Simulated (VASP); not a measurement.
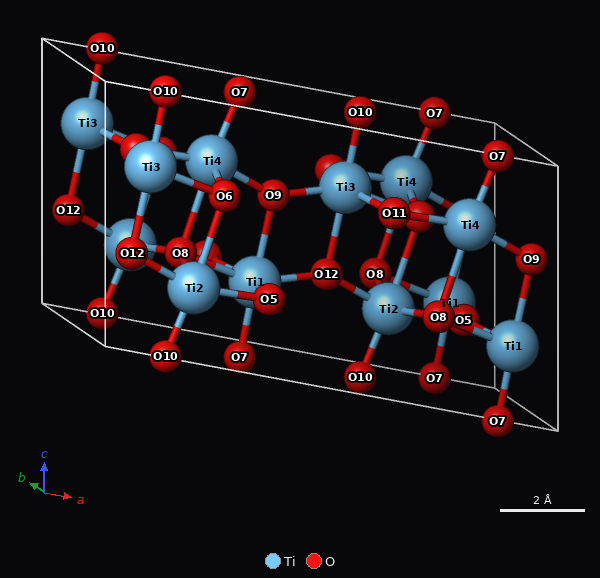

Fig. 1: The starting structure (ball-and-stick view of the cell 2 times as large as that of the calculation, set on its symmetry axes, seen slightly off an axis; atoms are numbered from 1 in the order of the input).

Run report: TiO₂, geometry relaxation

The run: geometry relaxation of TiO₂ (C2/m, 12 atoms in the cell). Method and program: Kohn-Sham DFT of a periodic cell, BLYP with D3(BJ), VASP PAW PBE potentials, recommended (VASP 6.6.1).

The structure derives from a Materials Project entry. The run did not end well.

## OSZICAR
```
N       E                     dE             d eps       ncg     rms          rms(c)
DAV:   1     0.161814458855E+04    0.16181E+04   -0.52821E+04  8964   0.215E+03
DAV:   2     0.214044921571E+03   -0.14041E+04   -0.13470E+04  9090   0.642E+02
DAV:   3    -0.114607556916E+03   -0.32865E+03   -0.31835E+03 11696   0.259E+02
DAV:   4    -0.139128210577E+03   -0.24521E+02   -0.24474E+02 12960   0.786E+01
DAV:   5    -0.140851982566E+03   -0.17238E+01   -0.17232E+01 13734   0.165E+01    0.459E+01
RMM:   6    -0.103670698082E+03    0.37181E+02   -0.24261E+02 12730   0.672E+01    0.135E+01
RMM:   7    -0.102629096464E+03    0.10416E+01   -0.19870E+01 11556   0.237E+01    0.104E+01
RMM:   8    -0.103231707439E+03   -0.60261E+00   -0.95207E+00 13531   0.113E+01    0.380E+00
RMM:   9    -0.103491238985E+03   -0.25953E+00   -0.30697E+00 13957   0.638E+00    0.183E+00
RMM:  10    -0.103597101885E+03   -0.10586E+00   -0.13317E+00 14441   0.396E+00    0.201E+00
RMM:  11    -0.103592064189E+03    0.50377E-02   -0.49060E-01 13555   0.332E+00    0.318E-01
RMM:  12    -0.103610370909E+03   -0.18307E-01   -0.22390E-01 15539   0.148E+00    0.381E-01
RMM:  13    -0.103615174816E+03   -0.48039E-02   -0.53220E-02 15810   0.739E-01    0.352E-01
RMM:  14    -0.103618762038E+03   -0.35872E-02   -0.25554E-02 14283   0.642E-01    0.919E-01
RMM:  15    -0.103616496977E+03    0.22651E-02   -0.15571E-02 12380   0.738E-01    0.525E-01
RMM:  16    -0.103616417692E+03    0.79285E-04   -0.71590E-03 14789   0.412E-01    0.298E-01
RMM:  17    -0.103616548341E+03   -0.13065E-03   -0.31313E-03 15699   0.217E-01    0.197E-01
RMM:  18    -0.103616603254E+03   -0.54913E-04   -0.10804E-03 15708   0.116E-01    0.157E-01
RMM:  19    -0.103616490046E+03    0.11321E-03   -0.94327E-04 14311   0.166E-01    0.327E-02
RMM:  20    -0.103616498077E+03   -0.80311E-05   -0.16616E-04 13740   0.727E-02    0.234E-02
```

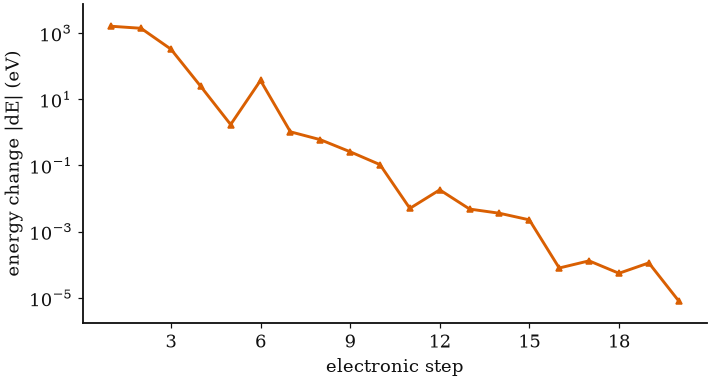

Fig. 2: Convergence of the self-consistent field: energy change |dE| against the electronic step. It takes 20 electronic steps. The density is held fixed in the first few steps, and dE rises again when its update begins.

## Parts of OUTCAR
```
SYSTEM = TiO2
   EDIFF = 1E-6
   EDIFFG = -0.005
   ENCUT = 600
   GGA = B5
   IBRION = 2
   ISIF = 3
   ISMEAR = -1
   IVDW = 12
   LASPH = .TRUE.
   LREAL = .FALSE.
   NELM = 80
   NSW = 60
   PREC = Accurate
   VDW_A1 = 0.4298
   VDW_A2 = 4.2359
   VDW_S6 = 1.0
   VDW_S8 = 2.6996
     VDW_S6 = 1
     VDW_S8 = 2.7
     VDW_A1 = 0.43
     VDW_A2 = 4.236
 IVDW          = 12
 VDW_S6        =  1.00000000  s6, scaling of the dipole-dipole dispersion
 VDW_S8        =  2.69960000  s8, scaling of the dipole-quadrupole dispersion
 VDW_A1        =  0.42980000  a1, scaling of the critical radii
 VDW_A2        =  4.23590000  a2, offset of the critical radii
 VDW_RADIUS    = 50.20216178  two-body interaction cutoff (in Angstroms)
 VDW_CNRADIUS  = 21.16708996  CN, coordination number cutoff (in Angstroms)

 ion  position               nearest neighbor table
   1  0.900  0.900  0.290-  12 1.86   7 1.87   5 1.94   5 1.94   8 2.16   9 2.16
   2  0.195  0.195  0.284-  10 1.78  12 1.93   8 1.96   8 1.96   5 2.03   6 2.34
   3  0.100  0.100  0.710-   9 1.86  10 1.87  11 1.94  11 1.94   6 2.16  12 2.16
   4  0.805  0.805  0.716-   7 1.78   9 1.93   6 1.96   6 1.96  11 2.03   8 2.34
   5  0.362  0.362  0.293-   1 1.94   1 1.94   2 2.03
   6  0.263  0.263  0.653-   4 1.96   4 1.96   3 2.16   2 2.34
   7  0.867  0.867  0.995-   4 1.78   1 1.87
   8  0.737  0.737  0.347-   2 1.96   2 1.96   1 2.16   4 2.34
   9  0.942  0.942  0.630-   3 1.86   4 1.93   1 2.16
  10  0.133  0.133  0.005-   2 1.78   3 1.87
  11  0.638  0.638  0.707-   3 1.94   3 1.94   4 2.03
  12  0.058  0.058  0.370-   1 1.86   2 1.93   3 2.16

  LATTYP: Found a base centered monoclinic cell.
 ALAT       =    12.3071543862
 B/A-ratio  =     0.3060770087
 C/A-ratio  =     0.5375907333
 COS(beta)  =    -0.2914546970

  Lattice vectors:

 A1 = (   6.1535771931,  -1.8834685000,   0.0000000000)
 A2 = (   6.1535771931,   1.8834685000,   0.0000000000)
 A3 = (  -1.9283261078,   0.0000000000,   6.3289668713)

Analysis of symmetry for initial positions (statically):
=====================================================================
 Subroutine PRICEL returns:
 Original cell was already a primitive cell.

 Routine SETGRP: Setting up the symmetry group for a
 base centered monoclinic supercell.

 Subroutine GETGRP returns: Found  4 space group operations
 (whereof  4 operations were pure point group operations)
 out of a pool of  4 trial point group operations.

The static configuration has the point symmetry C_2h.

Analysis of symmetry for dynamics (positions and initial velocities):
=====================================================================
 Subroutine PRICEL returns:
 Original cell was already a primitive cell.

 Routine SETGRP: Setting up the symmetry group for a
 base centered monoclinic supercell.

 Subroutine GETGRP returns: Found  4 space group operations
 (whereof  4 operations were pure point group operations)
 out of a pool of  4 trial point group operations.

The dynamic configuration has the point symmetry C_2h.

 Subroutine INISYM returns: Found  4 space group operations
 (whereof  4 operations are pure point group operations),
 and found     1 'primitive' translations

----------------------------------------------------------------------------------------

                                     Primitive cell

  volume of cell :     146.7063

  direct lattice vectors                    reciprocal lattice vectors
     6.153577193 -1.883468500  0.000000000     0.081253551 -0.265467673  0.024756544
     6.153577193  1.883468500  0.000000000     0.081253551  0.265467673  0.024756544
    -1.928326108  0.000000000  6.328966871     0.000000000  0.000000000  0.158003671

  length of vectors
     6.435368355  6.435368355  6.616212152     0.278725872  0.278725872  0.158003671

  position of ions in fractional coordinates (direct lattice)
     0.900071000  0.900071000  0.289602000
     0.195286000  0.195286000  0.283762000
     0.099929000  0.099929000  0.710398000
     0.804714000  0.804714000  0.716238000
     0.361931000  0.361931000  0.293397000
     0.263488500  0.263488500  0.652500000
     0.867188500  0.867188500  0.995291000
     0.736511500  0.736511500  0.347500000
     0.941647500  0.941647500  0.630021000
     0.132811500  0.132811500  0.004709000
     0.638069000  0.638069000  0.706603000
     0.058352500  0.058352500  0.369979000

  ion indices of the primitive-cell ions
   primitive index   ion index
                 1           1
                 2           2
                 3           3
                 4           4
                 5           5
                 6           6
                 7           7
                 8           8
                 9           9
                10          10
                11          11
                12          12

----------------------------------------------------------------------------------------

 KPOINTS: k-points

Automatic generation of k-mesh.
 Grid dimensions read from file:
 generate k-points for:    8    8    4

 Generating k-lattice:

  Cartesian coordinates                     Fractional coordinates (reciprocal lattice)
     0.010156694 -0.033183459  0.003094568     0.125000000  0.000000000  0.000000000
     0.010156694  0.033183459  0.003094568     0.000000000  0.125000000  0.000000000
     0.000000000  0.000000000  0.039500918     0.000000000  0.000000000  0.250000000

  Length of vectors
     0.034840734  0.034840734  0.039500918

  Shift w.r.t. Gamma in fractional coordinates (k-lattice)
     0.000000000  0.000000000  0.000000000

 Subroutine IBZKPT returns following result:
 ===========================================

 Found     78 irreducible k-points:

 Following reciprocal coordinates:
            Coordinates               Weight
  0.000000  0.000000  0.000000      1.000000
  0.125000  0.000000  0.000000      4.000000
  0.250000  0.000000  0.000000      4.000000
  0.375000  0.000000 -0.000000      4.000000
  0.500000  0.000000  0.000000      2.000000
  0.125000  0.125000  0.000000      2.000000
  0.250000  0.125000 -0.000000      4.000000
  0.375000  0.125000  0.000000      4.000000
  0.500000  0.125000  0.000000      4.000000
 -0.375000  0.125000  0.000000      4.000000
 -0.250000  0.125000  0.000000      4.000000
 -0.125000  0.125000  0.000000      2.000000
  0.250000  0.250000  0.000000      2.000000
  0.375000  0.250000  0.000000      4.000000
  0.500000  0.250000 -0.000000      4.000000
 -0.375000  0.250000  0.000000      4.000000
 -0.250000  0.250000  0.000000      2.000000
  0.375000  0.375000 -0.000000      2.000000
  0.500000  0.375000  0.000000      4.000000
 -0.375000  0.375000  0.000000      2.000000
  0.500000  0.500000  0.000000      1.000000
  0.000000  0.000000  0.250000      2.000000
  0.125000  0.000000  0.250000      4.000000
  0.250000  0.000000  0.250000      4.000000
 [... further k-points ...]
   k-points           NKPTS =     78   k-points in BZ     NKDIM =     78   number of bands    NBANDS=     57
   number of dos      NEDOS =    301   number of ions     NIONS =     12
   total plane-waves  NPLWV = 157464
   dimension x,y,z NGX =    54 NGY =   54 NGZ =   54
   dimension x,y,z NGXF=   108 NGYF=  108 NGZF=  108
   ions per type =               4   8
   NGX,Y,Z   is equivalent  to a cutoff of  13.95, 13.95, 13.57 a.u.
   NGXF,Y,Z  is equivalent  to a cutoff of  27.90, 27.90, 27.14 a.u.
 SYSTEM =  TiO2
   PREC   = accura    normal or accurate (medium, high low for compatibility)
   ISTART =      0    job   : 0-new  1-cont  2-samecut
   ICHARG =      2    charge: 1-file 2-atom 10-const
   ISPIN  =      1    spin polarized calculation?
   LNONCOLLINEAR =      F non collinear calculations
   LSORBIT =      F    spin-orbit coupling
   LASPH  =      T    aspherical Exc in radial PAW
   ENCUT  =  600.0 eV  44.10 Ry    6.64 a.u.  12.85 12.85 13.21*2*pi/ulx,y,z
   NELM   =     80;   NELMIN=  2; NELMDL= -5     # of ELM steps
   EDIFF  = 0.1E-05   stopping-criterion for ELM
   LREAL  =      F    real-space projection
   EDIFFG = -.5E-02   stopping-criterion for IOM
   NSW    =     60    number of steps for IOM
   IBRION =      2    ionic relax: 0-MD 1-quasi-New 2-CG
   NFREE  =      1    steps in history (QN), initial steepest desc. (CG)
   ISIF   =      3    stress and relaxation
   ISYM   =      2    0-nonsym 1-usesym 2-fastsym
   POTIM  = 0.5000    time-step for ionic-motion
   TEBEG  =    0.0;   TEEND  =   0.0 temperature during run
   PSTRESS=    0.0 pullay stress
   NELECT =      96.0000    total number of electrons
   NUPDOWN=      -1.0000    fix difference up-down
   EMIN   =  10.00;   EMAX   =-10.00  energy-range for DOS
   EFERMI =   0.00;   METHOD = LEGACY
   ISMEAR =    -1;   SIGMA  =   0.05  broadening in eV -4-tet -1-fermi 0-gaus
   EFERMI_NEDOS =   21; number of points for ismear=-14 and -15
   IALGO  =     68    algorithm
   IMIX   =      4    mixing-type and parameters
     AMIX     =   0.40;   BMIX     =  1.00
     AMIX_MAG =   1.60;   BMIX_MAG =  1.00
  volume/ion in A,a.u.               =      12.23        82.50
  Fermi-wavevector in a.u.,A,eV,Ry     =   1.421289  2.685846 27.484606  2.020062
  Thomas-Fermi vector in A             =   2.542114
   LORBIT       =      0    0 simple, 1 ext, 2 COOP (PROOUT), +10 PAW based schemes
   GGA     = B5    functional components
   LHFCALC =     F    Hartree Fock is set to
   AEXX    =    0.0000 exact exchange contribution
   IVDW    =    12    specifies the selected vdW correction
   LEPSILON=     F    determine dielectric tensor
   LRPA    =     F    only Hartree local field effects (RPA)
 conjugate gradient relaxation of ions
 non-spin polarized calculation
 RMM-DIIS sequential band-by-band and
  energy-cutoff  :      600.00
  volume of cell :      146.71
 maximum number of plane-waves:      4925
 NGX is ok and might be reduce to    54
   NGX = 25   NGY = 25   NGZ = 27

 number of electron      95.9999996 magnetization

 Free energy of the ion-electron system (eV)
  ---------------------------------------------------
  ext. energy  EPLUGINS =         0.00000000
  ---------------------------------------------------
  free energy    TOTEN  =      -103.61649808 eV

  energy without entropy =     -103.61649808  energy(sigma->0) =     -103.61649808
```

The run was set up as follows.

## INCAR
```
SYSTEM = TiO2
AGGAC = 1.0
AGGAX = 1.0
ALDAC = 0.0
ALDAX = 1.0
ALGO = Fast
EDIFF = 1E-6
EDIFFG = -0.005
ENCUT = 600
GGA = B5
IBRION = 2
ISIF = 3
ISMEAR = -1
IVDW = 12
LASPH = .TRUE.
LCHARG = .FALSE.
LREAL = .FALSE.
LWAVE = .FALSE.
NELM = 80
NSW = 60
PREC = Accurate
SIGMA = 0.05
VDW_A1 = 0.4298
VDW_A2 = 4.2359
VDW_S6 = 1.0
VDW_S8 = 2.6996
```

## KPOINTS
```
k-points
0
G
  8 8 4
  0 0 0
```

## POSCAR
```
TiO2
1.0
    6.1535771931     -1.8834685000      0.0000000000
    6.1535771931      1.8834685000      0.0000000000
   -1.9283261078      0.0000000000      6.3289668713
Ti O
4 8
Direct
    0.9000710000      0.9000710000      0.2896020000
    0.1952860000      0.1952860000      0.2837620000
    0.0999290000      0.0999290000      0.7103980000
    0.8047140000      0.8047140000      0.7162380000
    0.3619310000      0.3619310000      0.2933970000
    0.2634885000      0.2634885000      0.6525000000
    0.8671885000      0.8671885000      0.9952910000
    0.7365115000      0.7365115000      0.3475000000
    0.9416475000      0.9416475000      0.6300210000
    0.1328115000      0.1328115000      0.0047090000
    0.6380690000      0.6380690000      0.7066030000
    0.0583525000      0.0583525000      0.3699790000
```

Command:
```bash
cat potpaw_PBE.64/Ti_sv/POTCAR potpaw_PBE.64/O/POTCAR > POTCAR
mpirun -np 1 vasp_std > vasp.out
```

## Outcome

```csv
quantity,value
outcome,stopped at the time limit
space group (tolerance 0.01 Å),C2/m (12)
hardware,"1 thread of Intel Xeon @ 2.90GHz (Ice Lake), 176 GiB of memory available, shared host"
wall time,56 min
```

The run was cut off by its time limit, so the output is incomplete.
